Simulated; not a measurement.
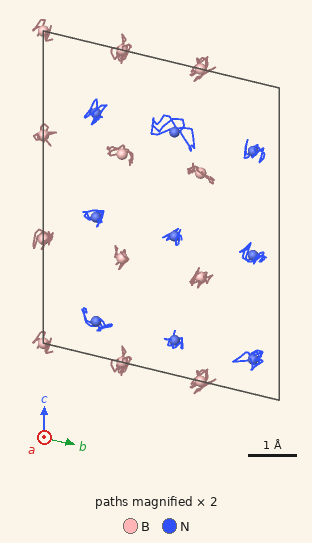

Molecular dynamics of an 18-atom cell of BN (set up in R3m), 180 fs long. Lines trace each atom's path, in the colour of its element; spheres stand at the starting positions. The excursions are magnified 2 times. Seen along the a axis in the simulation cell.

Method: DFT PBE+D3(BJ), scalar-relativistic, plane waves, PAW. Set-up: plane-wave cutoff 420 eV; k-point mesh 2 × 2 × 2; Fermi-Dirac smearing 0.0689 eV; volume 1.02 times that of the reference cell; Nosé-Hoover thermostat (NVT); set temperature 800 K; time step 6 fs.

What do the traces tell about the motion?

Root-mean-square distances from the starting positions over the second half, with the common drift of all atoms taken out: N 0.14 Å, B 0.11 Å. That is small against the typical shortest distance between atoms in the first frame, about 1.5 Å: the atoms vibrate about their sites and the arrangement holds. Over the second half the temperature averages 575 K (spread ±142 K). The potential energy in the second half lies on average 103 meV per atom above the first frame. The mean pressure there is −2.3 GPa. The conserved quantity moves between 0 and 59 meV per atom from its start, in jumps that begin near 0 fs. That is too much for reliable dynamics. The time step of 6 fs is long for the fastest vibrations here (lightest element boron).

The run took about 4 core-minutes on a shared host.
